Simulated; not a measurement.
## Electronic structure of Ge$_{2}$Sb$_{2}$Te$_{5}$ in real space

The calculation's input:

```
crystal:
  lattice:
    - [4.2940644248, 0.0, 0.0]
    - [-2.1470322124, 3.7187688774, 0.0]
    - [0.0, 0.0, 17.101346]
  atoms:
    - { symbol: Te, position: [0.6666666667, 0.3333333333, 0.419892] }
    - { symbol: Te, position: [0.3333333333, 0.6666666667, 0.580108] }
    - { symbol: Te, position: [0.3333333333, 0.6666666667, 0.201542] }
    - { symbol: Te, position: [0.6666666667, 0.3333333333, 0.798458] }
    - { symbol: Te, position: [0.0, 0.0, 0.0] }
    - { symbol: Sb, position: [0.0, 0.0, 0.320068] }
    - { symbol: Sb, position: [0.0, 0.0, 0.679932] }
    - { symbol: Ge, position: [0.6666666667, 0.3333333333, 0.102895] }
    - { symbol: Ge, position: [0.3333333333, 0.6666666667, 0.897105] }
hamiltonian:
  xc: rpbe
  pseudopotentials: { kind: paw }
kpoints:
  mp_grid: { grid: [5, 5, 2] }
scf:
  occupations: { method: fermi_dirac, width: 0.05 }
output:
  forces: true
  stress: true
  eigenvalues: true
  write_density: true
  write_potential: true
  elf: true
  volumetric_format: npy
relax:
  f_tol: 0.01
  max_steps: 40
  cell: { stress_tol: 0.05 }
```

Command:

```sh
dft run input.yaml --threads 4 --pin off --max-ram 11264MiB --backend cpu --events-out ev --progress --plain --runs-dir out
```

Below, planes, directions and counts refer to the conventional cell (a = 4.33 Å, b = 4.33 Å, c = 20.11 Å, α = 90.00°, β = 90.00°, γ = 120.00°).

The fields are those of the run's last geometry, not of the input's.

Space group P-3m1; a cell that goes back to a database of computed crystals (as listed there, or changed since), not necessarily the ambient phase.

Theory: Kohn-Sham DFT of a periodic cell, RPBE, built-in PAW.

The density is the valence pseudo-density of a PAW calculation; it isn't the true density close to the nuclei.

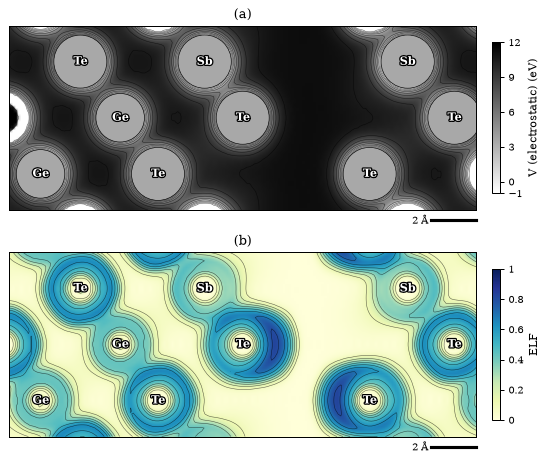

Figure 1. (a) electrostatic potential (local pseudopotential plus Hartree) felt by an electron; (b) ELF on the (110) plane of the conventional cell. Grey discs cover the atomic cores in the potential map.

What does the map show?

Answer.
- Atoms in the plane: Te, Sb and Ge.
- Ge–Te (3.01 Å): the ELF peaks at about 0.65 in the valence shell of Te, 1.3 Å from its nucleus, and is about 0.55 at the midpoint.
- Sb–Te (3.02 Å): the ELF peaks at about 0.70 in the valence shell of Te, 1.3 Å from its nucleus, and is about 0.65 at the midpoint.
- Ge–Te (3.06 Å): the ELF peaks at about 0.65 in the valence shell of Te, 1.3 Å from its nucleus, and is about 0.55 at the midpoint.
- Sb–Te (3.25 Å): the ELF peaks at about 0.65 in the valence shell of Te, 1.3 Å from its nucleus, and is about 0.45 at the midpoint.
- The ELF also peaks beside Te, away from the bonds: lone-pair regions.
- Outside the cores the potential energy rises away from the atoms and is highest about 3.2 Å from the nearest atoms; its zero is arbitrary.

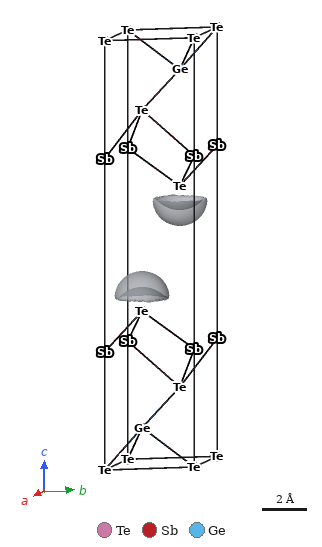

Figure 2. Isosurface of the electron localisation function at 0.7 (grey), seen slightly off an axis. Only the valence region is drawn (cores and ρ < 0.01 e/Å³ removed). Sticks mark near contacts.

Where are the electrons localised?

Answer. At this value the surface marks out two lobes on Te, pointing away from the bonds (lone pairs), counted in one cell of 9 atoms. Regions shared between cells count once.

Does the calculation give a band gap?

Answer. It is gapped, with a Kohn–Sham gap of 0.95 eV on the k-point mesh, an upper bound to the gap of this method.

Timing: a run of the RPBE cell relaxation behind this (9 atoms in its input) took 74 s (wall time) on 4 threads of Arm Neoverse V2, with a peak memory of 1.1 GiB. The host was shared, so the time is rough. The program was a development build.
